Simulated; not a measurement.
System: CoO.

The calculation's input:

```
crystal:
  lattice:
    - [3.1976457435, 0.0, 0.0]
    - [-1.5988228718, 2.7692424462, 0.0]
    - [0.0, 0.0, 5.22870971]
  atoms:
    - { symbol: Co, position: [0.0, 0.0, 0.00347414] }
    - { symbol: Co, position: [0.3333333333, 0.6666666667, 0.50336241] }
    - { symbol: O, position: [0.0, 0.0, 0.37160885] }
    - { symbol: O, position: [0.3333333333, 0.6666666667, 0.8715556] }
basis:
  ecutwfc: 500
kpoints:
  mp_grid: { grid: [12, 12, 6] }
hamiltonian:
  xc: r2scan
scf:
  occupations: { method: gaussian, width: 0.02 }
output:
  forces: true
  stress: true
  eigenvalues: true
  write_density: true
  write_potential: true
  elf: true
  volumetric_format: npy
```

Command:

```sh
dft run input.yaml --threads 1 --pin off --max-ram 2560MiB --backend cpu --events-out ev --progress --plain --runs-dir out
```

Below, planes, directions and counts refer to the conventional cell (a = 3.20 Å, b = 3.20 Å, c = 5.23 Å, α = 90.00°, β = 90.00°, γ = 120.00°).

Space group P6₃mc (the run itself found P3m1); a cell that goes back to a database of computed crystals (as listed there, or changed since), not necessarily the ambient phase; computed pressure about −20 GPa in this cell; computed without spin polarisation.

These are results of an electronic-structure code, DFT r2SCAN, scalar-relativistic, plane waves, PAW, not measurements.

> What can the converged valence pseudo-density and electron localisation function tell about the bonding?

Co–O (1.93 Å): ρ at the midpoint is about 0.71 e/Å³; the ELF peaks at about 0.85 in the valence shell of O, 0.6 Å from its nucleus, and is about 0.20 at the midpoint: no localised pair shows between them.

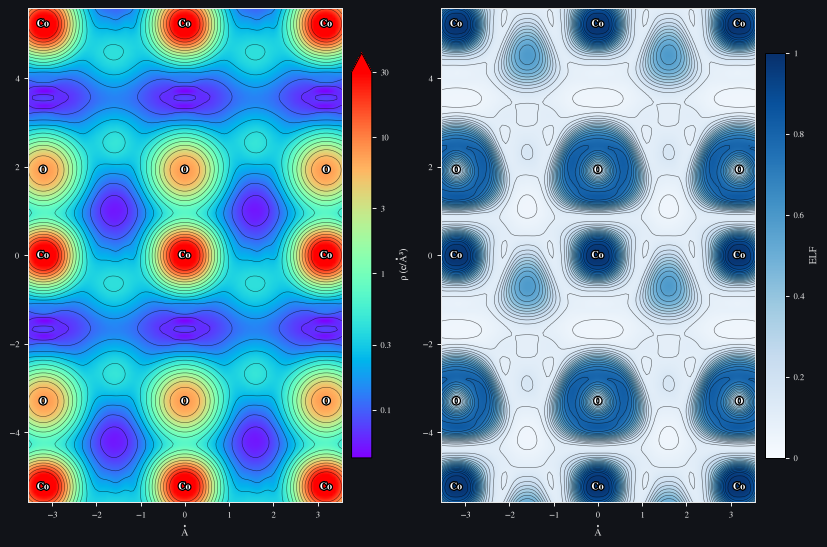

Computed valence pseudo-density and electron localisation function on the (100) plane of the conventional cell, in this order. Atoms just off the plane (Co, 0.9 Å away and O, 0.9 Å away) can leave unmarked features too.

Core electrons are frozen (PAW), and the valence fields are smoothed inside the atomic spheres.

Time and hardware: a run of the r2SCAN single point behind this (4 atoms in its input) took 57 s of wall time on one thread of Intel Xeon at 2.5 GHz (Skylake/Cascade Lake), with a peak memory of 0.49 GiB. The host was shared, and the program was a development build.
